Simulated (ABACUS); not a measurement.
## BeS: band-structure run

The run: band-structure run of BeS (F-43m, 2 atoms in the cell). Method and program: Kohn-Sham DFT of a periodic cell, PBE, PseudoDojo NC SR 0.4.1 PBE standard, no spin polarisation (ABACUS 3.10.1).

The structure derives from an entry of the Crystallography Open Database. It belongs to a series of runs on one base structure; here: bands on the converged density.

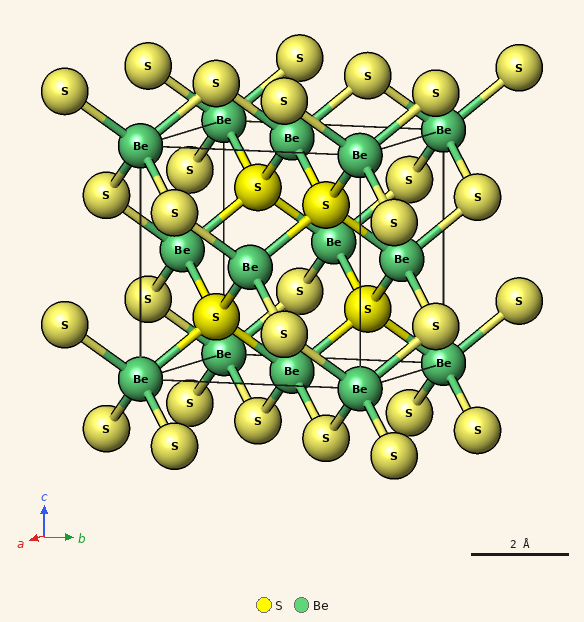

*The input geometry (ball-and-stick view of the cell 4 times as large as that of the calculation, set on its symmetry axes, seen slightly off an axis; neighbours outside the cell are drawn fainter).*

Near neighbours in the crystal (not all of them lie inside the picture): S has 4 Be at 2.10 Å; Be has 4 S at 2.10 Å.

### Summary

| quantity | value |
| --- | --- |
| outcome | converged |
| space group (tolerance 0.01 Å) | F-43m (216) |
| electrons treated | 10 |
| Fermi energy of the self-consistent step | 7.477 eV |
| gap on the band path | 3.11 eV |
| hardware | 4 threads of Intel Xeon @ 2.50GHz (Skylake/Cascade Lake), 12 GiB of memory available, shared host |
| wall time | 2.2 s (CPU time 8.4 s) |
| peak memory | 0.4 GiB |

### Notes

Points of doubt noted for this run: home made orbitals.

### The input
```
INPUT_PARAMETERS
suffix              BeS
calculation         nscf
basis_type          lcao
pseudo_dir          ./
orbital_dir         ./
symmetry            -1
dft_functional      pbe
ecutwfc             100.0
pseudo_rcut         7
nspin               1
nbands              15
ks_solver           genelpa
smearing_method     fd
smearing_sigma      0.00367493
scf_thr             1e-07
scf_nmax            100
mixing_type         broyden
mixing_beta         0.7
init_chg            file
out_band            1
```

### File STRU
```
ATOMIC_SPECIES
S 32.0600 S.upf
Be 9.0122 Be.upf

NUMERICAL_ORBITAL
S_confined-atom_7au_3s3p2d1f.orb
Be_confined-atom_7au_4s2p1d.orb

LATTICE_CONSTANT
1.8897261246

LATTICE_VECTORS
0.0000000000 2.4250000000 2.4250000000
2.4250000000 0.0000000000 2.4250000000
2.4250000000 2.4250000000 0.0000000000

ATOMIC_POSITIONS
Direct

S
0.0
1
0.2500000000 0.2500000000 0.2500000000 1 1 1

Be
0.0
1
0.0000000000 0.0000000000 0.0000000000 1 1 1
```

### File KPT
```
K_POINTS
12
Line
0.00000000 0.00000000 0.00000000 10 // G
0.50000000 0.00000000 0.50000000 10 // X
0.50000000 0.25000000 0.75000000 10 // W
0.37500000 0.37500000 0.75000000 10 // K
0.00000000 0.00000000 0.00000000 10 // G
0.50000000 0.50000000 0.50000000 10 // L
0.62500000 0.25000000 0.62500000 10 // U
0.50000000 0.25000000 0.75000000 10 // W
0.50000000 0.50000000 0.50000000 10 // L
0.37500000 0.37500000 0.75000000 1 // K
0.62500000 0.25000000 0.62500000 10 // U
0.50000000 0.00000000 0.50000000 1 // X
```

Command:
```bash
OMP_NUM_THREADS=1 mpirun -np 4 abacus > log
```

### What the program printed
```
ABACUS v3.10.1

               Atomic-orbital Based Ab-initio Computation at UStc

 ------------------------------------------------------------------------------------

 READING GENERAL INFORMATION
                           global_out_dir = OUT.BeS/
                           global_in_card = INPUT
                               pseudo_dir = ./
                              orbital_dir = ./
                                    DSIZE = 4
                                    GSIZE = 1

 READING UNITCELL INFORMATION
                                    ntype = 2
                  lattice constant (Bohr) = 1.88973
              lattice constant (Angstrom) = 1

 READING ATOM TYPE 1
                               atom label = S
                      L=0, number of zeta = 3
                      L=1, number of zeta = 3
                      L=2, number of zeta = 2
                      L=3, number of zeta = 1
             number of atom for this type = 1

 READING ATOM TYPE 2
                               atom label = Be
                      L=0, number of zeta = 4
                      L=1, number of zeta = 2
                      L=2, number of zeta = 1
             number of atom for this type = 1

                        TOTAL ATOM NUMBER = 2
DIRECT COORDINATES
    atom                   x                   y                   z     mag                  vx                  vy                  vz
taud_S1            0.2500000000        0.2500000000        0.2500000000  0.0000        0.0000000000        0.0000000000        0.0000000000
taud_Be1            0.0000000000        0.0000000000        0.0000000000  0.0000        0.0000000000        0.0000000000        0.0000000000

                          Volume (Bohr^3) = 192.469
                             Volume (A^3) = 28.521

 Lattice vectors: (Cartesian coordinate: in unit of a_0)
                   +0              +2.425              +2.425
               +2.425                  +0              +2.425
               +2.425              +2.425                  +0
 Reciprocal vectors: (Cartesian coordinate: in unit of 2 pi/a_0)
            -0.206186           +0.206186           +0.206186
            +0.206186           -0.206186           +0.206186
            +0.206186           +0.206186           -0.206186
 The esolver type has been set to : ksdft_lcao

                PAO radial cut off (Bohr) = 7

 Read in pseudopotential file is S.upf
                     pseudopotential type = NC
          exchange-correlation functional = PBE
                 nonlocal core correction = 1
                        valence electrons = 6
                                     lmax = 2
                           number of zeta = 2
                     number of projectors = 6
                           L of projector = 0
                           L of projector = 0
                           L of projector = 1
                           L of projector = 1
                           L of projector = 2
                           L of projector = 2
                PAO radial cut off (Bohr) = 7

 Read in pseudopotential file is Be.upf
                     pseudopotential type = NC
          exchange-correlation functional = PBE
                 nonlocal core correction = 0
                        valence electrons = 4
                                     lmax = 1
                           number of zeta = 2
                     number of projectors = 4
                           L of projector = 0
                           L of projector = 0
                           L of projector = 1
                           L of projector = 1
     initial pseudo atomic orbital number = 6

 SETUP THE ELECTRONS NUMBER
             electron number of element S = 6
       total electron number of element S = 6
            electron number of element Be = 4
      total electron number of element Be = 4
            AUTOSET number of electrons:  = 10
                           occupied bands = 5
                                   NLOCAL = 44
                                   NBANDS = 15
                                   NBANDS = 15
                                   NLOCAL = 44

%%%%%%%%%%%%%%%%%%%%%%%%%%%%%%%%%%%%%%%%%%%%%%%%%%%%%%%%%%%%%%%%%%%%%%%%%%%%%%%%%%%%%%%%%%%%%%%%%%%%%%%%%%
 Warning: the number of valence electrons in pseudopotential > 2 for Be: [He] 2s2
 Pseudopotentials with additional electrons can yield (more) accurate outcomes, but may be less efficient.
 If you're confident that your chosen pseudopotential is appropriate, you can safely ignore this warning.
%%%%%%%%%%%%%%%%%%%%%%%%%%%%%%%%%%%%%%%%%%%%%%%%%%%%%%%%%%%%%%%%%%%%%%%%%%%%%%%%%%%%%%%%%%%%%%%%%%%%%%%%%%

 SETUP THE PLANE WAVE BASIS
 energy cutoff for charge/potential (unit:Ry) = 400
            fft grid for charge/potential = [ 45, 45, 45 ]
                        fft grid division = [ 3, 3, 3 ]
        big fft grid for charge/potential = [ 15, 15, 15 ]
                                     nbxx = 900
                                     nrxx = 24300

 SETUP PLANE WAVES FOR CHARGE/POTENTIAL
                    number of plane waves = 26133
                         number of sticks = 1159

 PARALLEL PW FOR CHARGE/POTENTIAL
     PROC   COLUMNS(POT)             PW
        1            289           6531
        2            290           6534
        3            290           6534
        4            290           6534
 --------------- sum -------------------
        4           1159          26133
                            number of |g| = 285
                                  max |g| = 36.1781
                                  min |g| = 0.127537

----------- Double Check Mixing Parameters Begin ------------
mixing_type: broyden
mixing_beta: 0.7
mixing_gg0: 1
mixing_gg0_min: 0.1
mixing_ndim: 8
----------- Double Check Mixing Parameters End ------------

 SETUP K-POINTS
                                    nspin = 1
                                   nkstot = 102
K-POINTS DIRECT COORDINATES
 KPOINTS    DIRECT_X    DIRECT_Y    DIRECT_Z  WEIGHT
       1  0.00000000  0.00000000  0.00000000  1.0000
       2  0.05000000  0.00000000  0.05000000  1.0000
       3  0.10000000  0.00000000  0.10000000  1.0000
       4  0.15000000  0.00000000  0.15000000  1.0000
       5  0.20000000  0.00000000  0.20000000  1.0000
       6  0.25000000  0.00000000  0.25000000  1.0000
       7  0.30000000  0.00000000  0.30000000  1.0000
       8  0.35000000  0.00000000  0.35000000  1.0000
       9  0.40000000  0.00000000  0.40000000  1.0000
      10  0.45000000  0.00000000  0.45000000  1.0000
      11  0.50000000  0.00000000  0.50000000  1.0000
      12  0.50000000  0.02500000  0.52500000  1.0000
      13  0.50000000  0.05000000  0.55000000  1.0000
      14  0.50000000  0.07500000  0.57500000  1.0000
      15  0.50000000  0.10000000  0.60000000  1.0000
      16  0.50000000  0.12500000  0.62500000  1.0000
      17  0.50000000  0.15000000  0.65000000  1.0000
      18  0.50000000  0.17500000  0.67500000  1.0000
      19  0.50000000  0.20000000  0.70000000  1.0000
      20  0.50000000  0.22500000  0.72500000  1.0000
      21  0.50000000  0.25000000  0.75000000  1.0000
      22  0.48750000  0.26250000  0.75000000  1.0000
      23  0.47500000  0.27500000  0.75000000  1.0000
      24  0.46250000  0.28750000  0.75000000  1.0000
      25  0.45000000  0.30000000  0.75000000  1.0000
      26  0.43750000  0.31250000  0.75000000  1.0000
      27  0.42500000  0.32500000  0.75000000  1.0000
      28  0.41250000  0.33750000  0.75000000  1.0000
      29  0.40000000  0.35000000  0.75000000  1.0000
      30  0.38750000  0.36250000  0.75000000  1.0000
[... 72 further k points ...]

           k-point number in this process = 102
       minimum distributed K point number = 102

[... K-POINTS CARTESIAN COORDINATES: 102 rows ...]

[... K-POINTS DIRECT COORDINATES: 102 rows ...]

 SETUP PLANE WAVES FOR WAVE FUNCTIONS
     energy cutoff for wavefunc (unit:Ry) = 100
              fft grid for wave functions = [ 45, 45, 45 ]
                    number of plane waves = 4015
                         number of sticks = 337

 PARALLEL PW FOR WAVE FUNCTIONS
     PROC   COLUMNS(POT)             PW
        1             84           1005
        2             84           1003
        3             85           1004
        4             84           1003
 --------------- sum -------------------
        4            337           4015

 SET NONLOCAL PSEUDOPOTENTIAL PROJECTORS
 SET NONLOCAL PSEUDOPOTENTIAL PROJECTORS
 max number of nonlocal projetors among all species is 6

 -------------------------------------------
 NONSELF-CONSISTENT
 -------------------------------------------

 SETUP SEARCHING RADIUS FOR PROGRAM TO SEARCH ADJACENT ATOMS
                  longest orb rcut (Bohr) = 7
   longest nonlocal projector rcut (Bohr) = 1.66
                     search radius (Bohr) = 17.3
              searching radius is (Bohr)) = 17.3
         searching radius unit is (Bohr)) = 1.89
                         PeriodicBoundary = 1
                        Radius(unit:lat0) = 9.17
                                   glayer = [ 5, 5, 5 ]
                             glayer_minus = [ 4, 4, 4 ]

Find the coordinate range of the input atom(unit:lat0).
                                  min_tau = [ -19.4, -19.4, -19.4 ]
                                  max_tau = [ 20.6, 20.6, 20.6 ]
                                BoxNumber = [ 9, 9, 9 ]

 SETUP EXTENDED REAL SPACE GRID FOR GRID INTEGRATION
                          real space grid = [ 45, 45, 45 ]
                 big cell numbers in grid = [ 15, 15, 15 ]
             meshcell numbers in big cell = [ 3, 3, 3 ]
                        extended fft grid = [ 20, 20, 20 ]
                dimension of extened grid = [ 56, 56, 56 ]
                            UnitCellTotal = 125
              Atom number in sub-FFT-grid = 2
    Local orbitals number in sub-FFT-grid = 44
                                ParaV.nnr = 35926
                                 init_chg = file
 try to read charge from file
 Read in the charge density: OUT.BeS//BeS-CHARGE-DENSITY.restart

 LCAO ALGORITHM --------------- ION=   1  ELEC=   1--------------------------------
[... levels at 102 k points of this process ...]

 Density error is 0.00000000000
----------------------------------------------------------
     Energy           Rydberg                 eV
----------------------------------------------------------
 E_KohnSham     -50.1600037390       -682.4618625512
 E_KS(sigma->0) -50.1600037390       -682.4618625512
 E_Harris       -50.1600037390       -682.4618625512
 E_band         -13.5445327071       -184.2828215637
 E_one_elec     -16.2238187965       -220.7363789520
 E_Hartree      7.5553204711         102.7954086225
 E_xc           -11.2786776184       -153.4542815149
 E_Ewald        -30.2128277951       -411.0666107068
 E_entropy(-TS) -0.0000000000        -0.0000000000
 E_descf        0.0000000000         0.0000000000
 E_exx          0.0000000000         0.0000000000
 E_Fermi        0.4957996969         6.7457009443
----------------------------------------------------------

 charge density convergence is achieved
 final etot is -682.46186255 eV
 EFERMI = 6.7457009443 eV

 STATE ENERGY(eV) AND OCCUPATIONS    NSPIN == 1
 1/102 kpoint (Cartesian) = 0.0000 0.0000 0.0000 (814 pws)
       1       -93.5065      0.0196078
       2       -8.15172      0.0196078
       3        5.54141      0.0196078
       4        5.54141      0.0196078
       5        5.54141      0.0196078
       6        11.2156    2.93533e-41
       7        11.2156    2.93533e-41
       8        11.2156    2.93533e-41
       9        11.4687    1.85855e-43
      10        18.2309        0.00000
      11        18.2309        0.00000
      12        20.4962        0.00000
      13        22.1521        0.00000
      14        22.1521        0.00000
      15        22.1521        0.00000

 2/102 kpoint (Cartesian) = 0.0000 0.020619 0.0000 (803 pws)
       1       -93.5065      0.0196078
       2       -8.11330      0.0196078
       3        5.35973      0.0196078
       4        5.43154      0.0196078
       5        5.43154      0.0196078
       6        11.0813    4.30091e-40
       7        11.3832    1.02629e-42
       8        11.3832    1.02629e-42
       9        11.7458    7.28493e-46
      10        17.7852        0.00000
      11        18.2828        0.00000
      12        20.5330        0.00000
      13        22.2610        0.00000
      14        22.2610        0.00000
      15        22.6003        0.00000

 3/102 kpoint (Cartesian) = 0.0000 0.041237 0.0000 (804 pws)
       1       -93.5065      0.0196078
       2       -7.99934      0.0196078
       3        4.88325      0.0196078
       4        5.14106      0.0196078
       5        5.14106      0.0196078
       6        10.8723    2.81605e-38
       7        11.8463    9.75022e-47
       8        11.8463    9.75022e-47
       9        12.2888    1.39793e-50
      10        16.8460        0.00000
      11        18.4377        0.00000
      12        20.8188        0.00000
      13        22.5863        0.00000
      14        22.5863        0.00000
      15        23.3988        0.00000

 4/102 kpoint (Cartesian) = 0.0000 0.061856 0.0000 (805 pws)
       1       -93.5064      0.0196078
       2       -7.81393      0.0196078
       3        4.23952      0.0196078
       4        4.75034      0.0196078
       5        4.75034      0.0196078
       6        10.6145    4.87982e-36
       7        12.5222    1.31392e-52
       8        12.5222    1.31392e-52
       9        12.7820    7.27773e-55
      10        16.0556    2.67536e-83
      11        18.6934        0.00000
      12        21.3414        0.00000
      13        23.1216        0.00000
      14        23.1216        0.00000
      15        24.1354        0.00000

 5/102 kpoint (Cartesian) = 0.0000 0.082474 0.0000 (801 pws)
       1       -93.5064      0.0196078
       2       -7.56470      0.0196078
       3        3.52598      0.0196078
       4        4.33041      0.0196078
       5        4.33041      0.0196078
       6        10.3143    1.97500e-33
       7        12.7321    1.97408e-54
       8        13.3369    1.10239e-59
       9        13.3369    1.10239e-59
      10        16.0258    4.85628e-83
      11        19.0446        0.00000
      12        21.9917        0.00000
      13        23.8468        0.00000
      14        23.8468        0.00000
      15        24.8054        0.00000

 6/102 kpoint (Cartesian) = 0.0000 0.10309 0.0000 (807 pws)
       1       -93.5064      0.0196078
       2       -7.26403      0.0196078
       3        2.80208      0.0196078
       4        3.92892      0.0196078
       5        3.92892      0.0196078
       6        9.98115    1.54768e-30
       7        12.1574    1.93491e-49
       8        14.2394    1.59556e-67
       9        14.2394    1.59556e-67
      10        16.7660        0.00000
      11        19.4821        0.00000
      12        22.6445        0.00000
      13        24.6862        0.00000
      14        24.6862        0.00000
      15        25.4993        0.00000

[... levels at 96 further k points ...]

 --------------------------------------------
 !FINAL_ETOT_IS -682.4618625511916 eV
 --------------------------------------------

 Output bands in file: OUT.BeS/BANDS_1.dat
```

### Standard output
```
ABACUS v3.10.1

               Atomic-orbital Based Ab-initio Computation at UStc

%%%%%%%%%%%%%%%%%%%%%%%%%%%%%%%%%%%%%%%%%%%%%%%%%%%%%%%%%%%%%%%%%%%%%%%%%%%%%%%%%%%%%%%%%%%%%%%%%%%%%%%%%
 Warning: the number of valence electrons in pseudopotential > 2 for Be: [He] 2s2
 Pseudopotentials with additional electrons can yield (more) accurate outcomes, but may be less efficient.
 If you're confident that your chosen pseudopotential is appropriate, you can safely ignore this warning.
%%%%%%%%%%%%%%%%%%%%%%%%%%%%%%%%%%%%%%%%%%%%%%%%%%%%%%%%%%%%%%%%%%%%%%%%%%%%%%%%%%%%%%%%%%%%%%%%%%%%%%%%%

 UNIFORM GRID DIM        : 45 * 45 * 45
 UNIFORM GRID DIM(BIG)   : 15 * 15 * 15
 ---------------------------------------------------------
 ---------------------------------------------------------
 SPIN    KPOINTS         PROCESSORS  THREADS     NBASE
 1       102             4           4           44
 ---------------------------------------------------------
 Use Systematically Improvable Atomic bases
 ---------------------------------------------------------
 ELEMENT ORBITALS        NBASE       NATOM       XC
 S       3s3p2d1f-7au    29          1
 Be      4s2p1d-7au      15          1
 ---------------------------------------------------------
 Initial plane wave basis and FFT box
 ---------------------------------------------------------
 -------------------------------------------
 NONSELF-CONSISTENT :
 -------------------------------------------
 START CHARGE      : file
 ITER       ETOT/eV          EDIFF/eV         DRHO     TIME/s
 GE1     -6.82461863e+02   0.00000000e+00   0.0000e+00   1.32
```
